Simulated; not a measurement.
## Run report: Ta₂O₅, single-point calculation

System: Ta₂O₅ (7 atoms in the cell).
Method: DFT, r2SCAN, plane waves, PAW, no spin polarisation.

The structure derives from a Materials Project entry. Some settings of this run were made unusual or wrong on purpose. Figures and captions count atoms from 1; the log counts them from 0 in places.

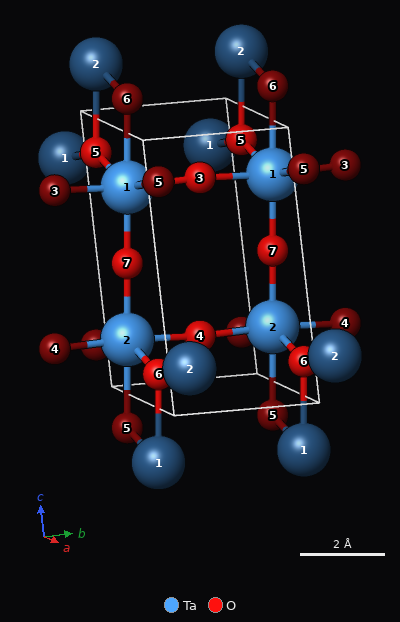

Fig. 1: The structure (ball-and-stick view of the cell of the calculation, seen slightly off an axis; neighbours outside the cell are drawn fainter; atoms are numbered from 1 in the order of the input). An atom can appear more than once, as a periodic image. Near neighbours in the periodic cell (some may lie outside the picture): Ta has 6 O at 1.86 to 2.16 Å; O has 2 Ta at 1.86 to 1.90 Å; O has 3 Ta at 1.94 to 2.16 Å.

**Input**
```yaml
crystal:
  lattice:
    - [3.7609051941, 0.0, -0.0299898848]
    - [0.0, 3.7965837853, 0.0]
    - [-1.8318109313, 0.0, 6.3993718053]
  atoms:
    - { symbol: Ta, position: [0.6459683406, 0.0, 0.7920113368] }
    - { symbol: Ta, position: [0.3540316594, 0.0, 0.2079886632] }
    - { symbol: O, position: [0.651502835, 0.5, 0.8034011202] }
    - { symbol: O, position: [0.348497165, 0.5, 0.1965988798] }
    - { symbol: O, position: [0.1844822735, 0.0, 0.8690162221] }
    - { symbol: O, position: [0.8155177265, 0.0, 0.1309837779] }
    - { symbol: O, position: [0.5, 0.0, 0.5] }
basis:
  ecutwfc: 500
  ecutrho_ratio: 2
kpoints:
  mp_grid: { grid: [6, 6, 4] }
hamiltonian:
  xc: r2scan
scf:
  occupations: { method: gaussian, width: 0.02 }
  max_iter: 80
output:
  forces: true
  eigenvalues: true
  stress: true
```

Run as:
```bash
dft run input.yaml --threads 2 --pin off --max-ram 5120MiB --backend cpu --events-out ev --progress --plain --runs-dir out
```

**Log**
```
Warning: basis.ecutrho_ratio = 2 (ecutrho = 1000 eV) is below the records' recommended 2000 eV
settings of this run that can trade accuracy for cost: basis.ecutrho_ratio < 4. Do not mix this run's numbers with those of runs without the same settings; the input reference describes each key
Engine: dft, aarch64-unknown-linux-gnu
Pseudopotentials: kind: paw
Pseudopotential: Ta, paw, valence charge 13, recommended cutoff 500 eV (meta_gga), Ta.paw
Pseudopotential: O, paw, valence charge 6, recommended cutoff 500 eV (meta_gga), O.paw
Functional definition: r2SCAN
  parameter k0 = 0.174
  parameter k1 = 0.065
  parameter a1 = 4.9479
  exchange = r2scan_x(k0 = k0, k1 = k1, a1 = a1)
  correlation = r2scan_c
Crystal: 7 atoms, lattice volume = 91.165 Å³
Basis set: ecut = 500 eV, 2293 PW (Γ), exchange–correlation on 96×96×192 points (64 copies of the dense FFT grid, shifted against one another)
Bands: 35, of which v1, the nominal top of the filled ones, is band 28 counted from 1 (27 counted from 0)
Symmetry: 4 space group operations
Space group: P2/m (ITA 10), of the structure as read, at distance tolerance 4.5e-5 Å
k-points: 56 of 144
Non-local potential: Ta, projectors of the file, l = 0: 3, l = 1: 2, l = 2: 2, l = 3: 1
Non-local potential: O, projectors of the file, l = 0: 2, l = 1: 2, l = 2: 1
PAW form: soft (Blöchl's): semilocal exchange-correlation on the pseudo side does not see the compensation charge
PAW frozen core: Ta, regenerated for the run's functional (the file was generated under x = pbe(κ = 0.804, μ = 0.2195149727645171), c = pbe(β = 0.06672455060314922))
PAW frozen core: O, regenerated for the run's functional (the file was generated under x = pbe(κ = 0.804, μ = 0.2195149727645171), c = pbe(β = 0.06672455060314922))
PAW one-centre angular grid: Ta, 590 points (default); XC on 160 Gauss nodes
PAW one-centre angular grid: O, 302 points (default); XC on 160 Gauss nodes
Initial density: superposition of atomic densities (neutral atoms: chi_scale 0, normalization atom), corrected by the library's trained network
Initial wavefunctions: pseudopotential atomic-orbital guess
Functional: x = r2scan, c = r2scan; τ floored in thin density (d = 2e-4 eV/Å³)
SCF iter   1: F=—  HF=-22739.754248 eV  |F-HF|=—  |Δ(HF+E_count)|=         —  Δρ=1.05e-2  dr2=1.09e-1  dr2_τ=5.39e-1  ethr=1.77e-3  ⟨swp⟩=6.1  Hψ=8299  notcnv=0
preconditioner: auto → Resta (q_TF=auto, 2.515 Å⁻¹)  ε∞=4.7  [insulator: Δε(μ)=3.004 eV  Ē_g=12.865 eV  σ=0.020 eV  W_gap=1.00  n_scr=26 (ndim 8)  ℏωp=24.6 eV  f_vac=0.148  D(μ)=0.00/eV (n_scr^D=0)  ε∞_Penn≈4.7]
SCF iter   2: F=—  HF=-22739.849116 eV  |F-HF|=—  |Δ(HF+E_count)|=   9.49e-2  Δρ=5.33e-3  dr2=1.19e-2  dr2_τ=3.83e-3  ethr=1.95e-4  ⟨swp⟩=2.1  Hψ=3838  notcnv=0  defer=85
SCF iter   3: F=—  HF=-22739.849132 eV  |F-HF|=—  |Δ(HF+E_count)|=   1.61e-5  Δρ=2.17e-3  dr2=2.59e-3  dr2_τ=1.62e-4  ethr=2.12e-5  ⟨swp⟩=2.9  Hψ=3114  notcnv=0  defer=29
automatic band count: iteration 3 solves 34 bands in place of 35: the levels show a gap, and the empty bands left out lie too high to hold charge; the band table lists the bands solved (type scf.n_extra_bands for more)
SCF iter   4: F=—  HF=-22739.849550 eV  |F-HF|=—  |Δ(HF+E_count)|=   4.18e-4  Δρ=3.90e-4  dr2=1.06e-4  dr2_τ=2.30e-5  ethr=4.62e-6  ⟨swp⟩=2.1  Hψ=3091  notcnv=0  defer=29
SCF iter   5: F=—  HF=-22739.849565 eV  |F-HF|=—  |Δ(HF+E_count)|=   1.50e-5  Δρ=1.42e-4  dr2=2.17e-5  dr2_τ=1.72e-6  ethr=1.89e-7  ⟨swp⟩=2.0  Hψ=2938  notcnv=0  defer=29
SCF iter   6: F=—  HF=-22739.849569 eV  |F-HF|=—  |Δ(HF+E_count)|=   4.45e-6  Δρ=4.21e-5  dr2=2.34e-6  dr2_τ=1.05e-7  ethr=3.88e-8  ⟨swp⟩=2.0  Hψ=2588  notcnv=0  defer=29
SCF iter   7: F=—  HF=-22739.849571 eV  |F-HF|=—  |Δ(HF+E_count)|=   1.64e-6  Δρ=1.32e-5  dr2=2.14e-7  dr2_τ=1.10e-8  ethr=4.18e-9  ⟨swp⟩=2.1  Hψ=2756  notcnv=0  defer=29
SCF iter   8: F=—  HF=-22739.849571 eV  |F-HF|=—  |Δ(HF+E_count)|=   2.98e-7  Δρ=1.27e-5  dr2=1.19e-7  dr2_τ=1.67e-8  ethr=1.79e-10  ⟨swp⟩=7.1  Hψ=7506  notcnv=0
SCF iter   9: F=-22739.849571 eV  HF=-22739.849571 eV  |F-HF|=1.03e-8  |Δ(HF+E_count)|=   1.42e-8  Δρ=2.38e-6  dr2=5.55e-9  dr2_τ=2.83e-10  ethr=1.79e-10  ⟨swp⟩=5.0  Hψ=6660  notcnv=0
SCF 1 converged in 9 iterations: F = -22739.849571 eV  dr2 = 5.55e-9
  greatest PAW one-centre occupation: 0.998 electrons in one spin orbital (limit 2), on the Ta atom at site 1 (counted from 0), in its partial waves of l = 0
SCF converged after 9 iterations
Free energy (F): -22739.849571 eV
Harris-Foulkes:  -22739.849571 eV  (|F-HF|=1.03e-8)
Internal energy: -22739.849571 eV  (E = F + TS)
E sigma→0 (E₀):  -22739.849571 eV
Fermi energy:    8.907854 eV
--- Per-component energies (eV) ---
  E_band       = -557.808732
  E_kinetic    = 1619.952726
  E_local      = -4352.649812  (includes V_loc(G=0)·N_el)
  E_nonlocal   = 268.521669
  E_hartree    = 1626.079845
  E_xc         = -776.162023
  E_vxc        = -972.297347  (∫ρ·V_xc dr)
  E_paw        = -17649.402138  (= ΣΔE_a)
  E_vpaw       = -429.791139  (= ΣTr[D̂ρ^β])
  E_aug_tail   = 0.077485  (compensation charges beyond the density's cutoff)
  E_vtau       = 56.217658  (kinetic-family band-sum trace: ∫τ·v_τ [+ j·A + Jᵃ·Aᵃ] dr)
  E_ewald      = -3474.595059
  E_core_change = -1.672265  (= ΣΔE_core)
  E_smearing   = -0.000000  (= −TS)
  E_closure    = -0.000000  (closes the sum)
  Σ components = -22739.849571   (vs F -22739.849571, Δ=0.00e0)
--- Forces (eV/Å), atoms counted from 1 ---
  atom   1  Ta    -0.00010234    -0.00000000     0.00389258
  atom   2  Ta     0.00010234     0.00000000    -0.00389258
  atom   3  O      0.00001450     0.00000000    -0.00225208
  atom   4  O     -0.00001450    -0.00000000     0.00225208
  atom   5  O     -0.00360839    -0.00000000     0.00061634
  atom   6  O      0.00360839     0.00000000    -0.00061634
  atom   7  O      0.00000000     0.00000000    -0.00000000
  max |Σ_I F_I| component: 8.27e-25 eV/Å
--- Stress (GPa, compression-positive) ---
       15.212767       0.000000       0.011677
        0.000000      15.175278      -0.000000
        0.011691      -0.000000      15.199457
  P = ⅓ Tr σ = 15.1958 GPa (151.958 kbar)
--- Band table (eV; the first three rows and the last of 56) ---
  k-point 0: bands = ["-61.7281", "-61.7156", "-27.9874", "-27.7287", "-27.6508", "-27.6458", "-27.5405", "-27.5131", "-12.3001", "-11.5169", "-10.7309", "-10.6307", "-10.6231", "2.0983", "2.2098", "2.3539", "3.9330", "4.0864", "4.7666", "4.9271", "5.3534", "5.6111", "5.8676", "6.3762", "6.6137", "6.6374", "6.8889", "6.9665", "10.3549", "10.8104", "11.0300", "12.6279", "12.6544", "13.4779"]
  k-point 1: bands = ["-61.7278", "-61.7159", "-27.9443", "-27.7311", "-27.6922", "-27.6484", "-27.5384", "-27.5152", "-12.2049", "-11.5255", "-10.8010", "-10.7234", "-10.5473", "1.3420", "2.2236", "3.1921", "4.0103", "4.3788", "4.6772", "4.7267", "5.2371", "5.6349", "5.9880", "6.4434", "6.5230", "6.6125", "6.8269", "6.9273", "10.3324", "10.8365", "10.9524", "12.5640", "12.8166", "13.9119"]
  k-point 2: bands = ["-61.7274", "-61.7162", "-27.8709", "-27.7689", "-27.7333", "-27.6461", "-27.5359", "-27.5178", "-12.0922", "-11.5390", "-10.9218", "-10.7189", "-10.5306", "1.0482", "2.1153", "3.8311", "4.1152", "4.4281", "4.5621", "4.8443", "4.9284", "5.6571", "6.1518", "6.3594", "6.5545", "6.6112", "6.7193", "6.8882", "10.3121", "10.8605", "10.8883", "12.4943", "12.9659", "14.0564"]
  k-point 55: bands = ["-61.7196", "-61.7189", "-27.9708", "-27.9306", "-27.7468", "-27.6945", "-27.6893", "-27.6723", "-11.0897", "-10.6095", "-10.2855", "-8.9361", "-8.9235", "1.1876", "1.3368", "1.6471", "1.6545", "2.0512", "2.0796", "2.1912", "3.3493", "3.5481", "3.7711", "4.9100", "5.4025", "6.7855", "7.4116", "7.5031", "11.5056", "13.4715", "13.9378", "14.6704", "14.8313", "15.2469"]
settings of this run that can trade accuracy for cost: basis.ecutrho_ratio < 4. Do not mix this run's numbers with those of runs without the same settings; the input reference describes each key
```

**Outcome**

| quantity | value |
| --- | --- |
| outcome | converged |
| space group (tolerance 0.01 Å) | Cmmm (65) |
| electrons treated | 56 |
| free energy | −22739.8496 eV |
| Fermi energy | 8.908 eV |
| gap on the k-point mesh | 2.81 eV |
| pressure | 15.20 GPa |
| largest force (length of the vector) | 0.004 eV/Å |
| hardware | 2 threads of Arm Neoverse V2, 24 GiB of memory available, shared host |
| wall time | 15 s (CPU time 30 s) |
| peak memory | 0.56 GiB |

**Notes**

This input holds a deliberate fault: a density cutoff below the usual four times the waves' (`basis.ecutrho_ratio`). It hardly changed the energy here: the run converged to that of the sound run within 1 meV per atom. The program warns: the cutoff is below the recommended one.
